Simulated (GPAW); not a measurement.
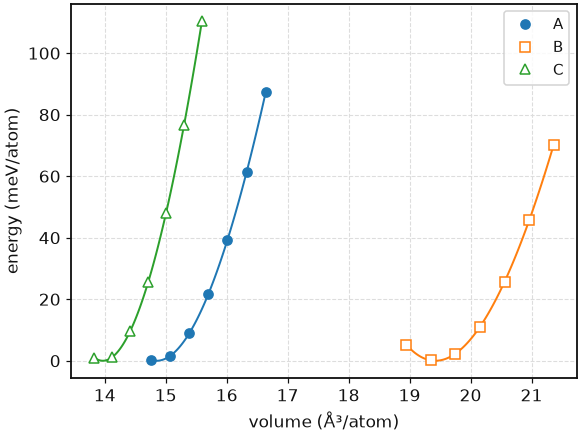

The plot gives the computed energy against volume, with one curve for each compound, for Nb₂AlC, TiP and ZrAs (all in space group P6_3/mmc (No. 194)). The labels are replaced by letters.

Method: PAW DFT in plane waves, on a grid or in atomic orbitals, no spin polarisation; energies at scaled volumes of the given cell, shape and fractions fixed, counted from the fit's minimum, third-order Birch-Murnaghan fit (GPAW 26.7.0). Level: LDA.

- occupations: Fermi–Dirac
- smearing width: 0.05 eV
- potentials: GPAW PAW data sets (gpaw data 1.2.1)

### Which letter stands for which compound?

A: TiP; B: ZrAs; C: Nb2AlC.

Limits of the calculation: the atomic fractions, and in a volume scan the shape, are frozen while scaling, which makes layered, chain and framework solids too stiff.

Cost: 3 timed runs behind this (LDA equation of state; inputs of 8 atoms) needed 8.3 to 14 min of wall time each, on one thread of Arm Neoverse V2. The hosts were shared, so the times are rough.
